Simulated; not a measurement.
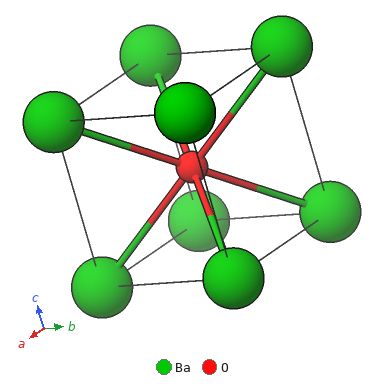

System: BaO, space group Fm-3m (No. 225). The picture shows the cell.

Starting cell:
```xyz
2
Lattice="0.0000 2.7500 2.7500 2.7500 0.0000 2.7500 2.7500 2.7500 0.0000" Properties=species:S:1:pos:R:3 pbc="T T T"
Ba    0.0000    0.0000    0.0000
O     2.7500    2.7500    2.7500
```

How it was computed, with an electronic-structure code: plane-wave DFT, no spin polarisation; elastic constants in Voigt order on the axes of the given cell. Level: LDA.

- k mesh: 6×6×6
- occupations: fixed
- potentials: built-in PAW
- wave cutoff: 420 eV
- density cutoff: 1680 eV
- program settings: xc grid level 1

What does the calculation give for the sound velocities against the direction of travel in the xy and xz planes, from the elastic constants and the density?

Along x the longitudinal wave runs at 4.52 km/s and the transverse ones at 2.42 and 2.42 km/s, the same along y and z; along x + y they run at 4.45, 2.54 and 2.42 km/s (density 6.12 g/cm³). Over all directions E runs from 92 to 100 GPa, a ratio of 1.09, so the solid is nearly isotropic. E is 100 GPa along x, y and z alike, and 92 GPa along the body diagonal x + y + z. The Hill averages are K = 72 GPa and G = 37 GPa; K/G = 1.95.

Stiffness matrix C (GPa), Voigt order:
|  | xx | yy | zz | yz | xz | xy |
| --- | --- | --- | --- | --- | --- | --- |
| xx | 125.1 | 46.2 | 46.2 | 0.0 | 0.0 | 0.0 |
| yy | 46.2 | 125.1 | 46.2 | 0.0 | 0.0 | 0.0 |
| zz | 46.2 | 46.2 | 125.1 | 0.0 | 0.0 | 0.0 |
| yz | 0.0 | 0.0 | 0.0 | 35.8 | 0.0 | 0.0 |
| xz | 0.0 | 0.0 | 0.0 | 0.0 | 35.8 | 0.0 |
| xy | 0.0 | 0.0 | 0.0 | 0.0 | 0.0 | 35.8 |

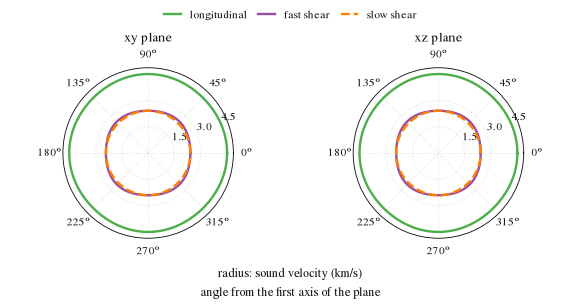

The LDA elastic-constant run behind this (2 atoms in its input) took 3.2 s of wall time on 2 threads of Intel Xeon Platinum 8259CL (Skylake/Cascade Lake), with a peak memory of 0.38 GiB. The command was `dft run input.yaml --threads 2 --pin off --max-ram 5632MiB --backend cpu --events-out ev --progress --plain --runs-dir out`. The host was shared, so the time is rough. The program was a development build.
